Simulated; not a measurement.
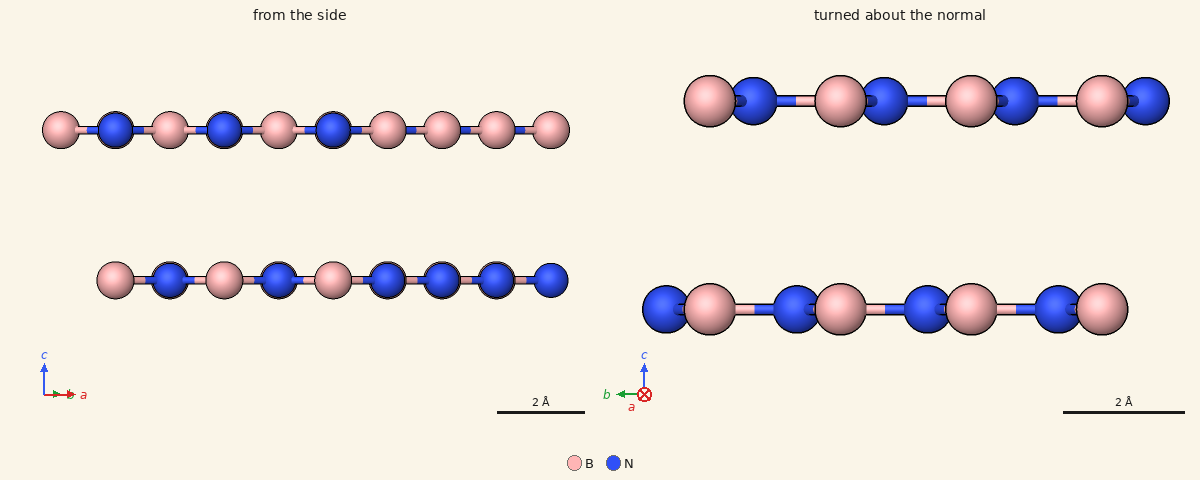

A ball-and-stick picture of a periodic sheet, seen from the side and turned about the normal. The surface normal points up in side views; the vacuum is left out. 3×4 cells are drawn in the plane, with atoms at the edges repeated.

The cell holds 2 B, 2 N.

Which elements lie outermost on each side?

The top face ends in B and N, the bottom face in B and N. The two faces are alike.

What is the slab's thickness, atom centre to atom centre?

About 3.5 Å from the lowest to the highest atom.

What is the order of the atomic planes, starting from the top?

Two planes: BN / BN.

Describe the bonding.

The coordination shell of B holds three N in a trigonal planar arrangement at about 1.4 Å. N bonds to three B in a trigonal planar arrangement at about 1.4 Å. The contacts within bonding distance build BN layers parallel to the surface.

The cell started as a structure based on an entry of the Materials Project, from which a slab or single sheet was cut. The atoms were relaxed in a fixed cell with DFT PBE+D3(BJ), scalar-relativistic, plane waves, PAW.

The PBE+D3(BJ) relaxation behind this (4 atoms in its input) needed 99 s (wall time) on one thread (processor not recorded). The command was `dft run input.yaml --threads 1 --pin off --max-ram 3072MiB --backend cpu --events-out ev --progress --plain --runs-dir out`. The program was a development build.
